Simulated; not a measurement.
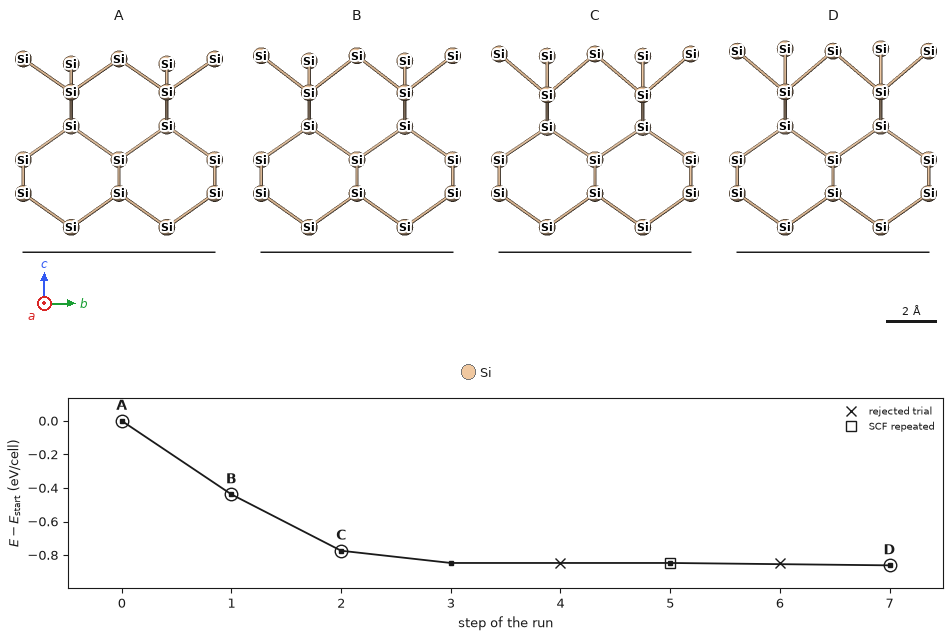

Frames of a constrained relaxation of a slab of composition Si (cut from the Fd-3m phase), marked on the history of the run. Style: ball-and-stick. Shown: the 1 × 2 repeat of the cell, outlined in the plane, without the vacuum, along the a axis.

Case: Si put at a hollow Si-Si site. The slab is the (1 0 0) face of Si with Si on it. 3 atoms are held fixed.

The calculation used an electronic-structure code, DFT PBEsol, scalar-relativistic, plane waves, PAW. (plane-wave cutoff 420 eV; k-point mesh 8 × 8 × 1; occupations gaussian; smearing width 0.05 eV; collinear spin; dipole correction; atoms relaxed in a fixed cell; force threshold 0.03 eV/Å; at most 70 steps)

Q: What happens along the run?

A: The largest move is that of a Si atom, 0.61 Å along the normal (+c). The cell doesn't change. Among the contacts that change: Si–Si 2.492 → 3.111 Å, Si–Si 2.229 → 2.585 Å, Si–Si 2.337 → 2.521 Å, Si–Si 2.354 → 2.366 Å. Among the angles between lasting bonds that change: Si–Si–Si 119.0° → 96.0°, Si–Si–Si 65.8° → 77.7°, Si–Si–Si 110.5° → 99.2°. The energy falls by 0.861 eV per cell of the calculation in 4 accepted moves (7 points after the start). The largest force component left free by the constraints goes from 2.9 to 0.022 eV/Å. The line search rejected the trial steps at points 4, 6 of the run, counted from 0. 1 step only repeated the SCF at the same geometry. The program noted that the starting moments weren't kept. The run took 6.8 min on 1 thread of Intel(R) Xeon(R) 6975P-C (Granite Rapids), with other jobs on the host, peak memory 0.75 GiB. From step 0 to 1: a Si atom moves most (0.13 Å), energy −0.438 eV per cell of the calculation. From step 1 to 2: a Si atom moves most (0.19 Å), energy −0.336 eV per cell of the calculation. From step 2 to 7: a Si atom moves most (0.29 Å), energy −87.2 meV per cell of the calculation.

```json
{"step": "0", "E − E(0), meV/atom": "0.00", "largest force component, eV/Å": "2.9398", "note": ""}
{"step": "1", "E − E(0), meV/atom": "-62.61", "largest force component, eV/Å": "1.8313", "note": ""}
{"step": "2", "E − E(0), meV/atom": "-110.58", "largest force component, eV/Å": "0.6641", "note": ""}
{"step": "3", "E − E(0), meV/atom": "-121.01", "largest force component, eV/Å": "0.2011", "note": ""}
{"step": "4", "E − E(0), meV/atom": "-121.00", "largest force component, eV/Å": "0.1596", "note": "rejected"}
{"step": "5", "E − E(0), meV/atom": "-121.01", "largest force component, eV/Å": "0.2011", "note": "same geometry, SCF repeated"}
{"step": "6", "E − E(0), meV/atom": "-121.00", "largest force component, eV/Å": "0.1596", "note": "rejected"}
{"step": "7", "E − E(0), meV/atom": "-123.04", "largest force component, eV/Å": "0.0218", "note": ""}
```

Limits of the set-up: the periodic images lie only 3.8 Å apart, so the values are limited by the cell's size.
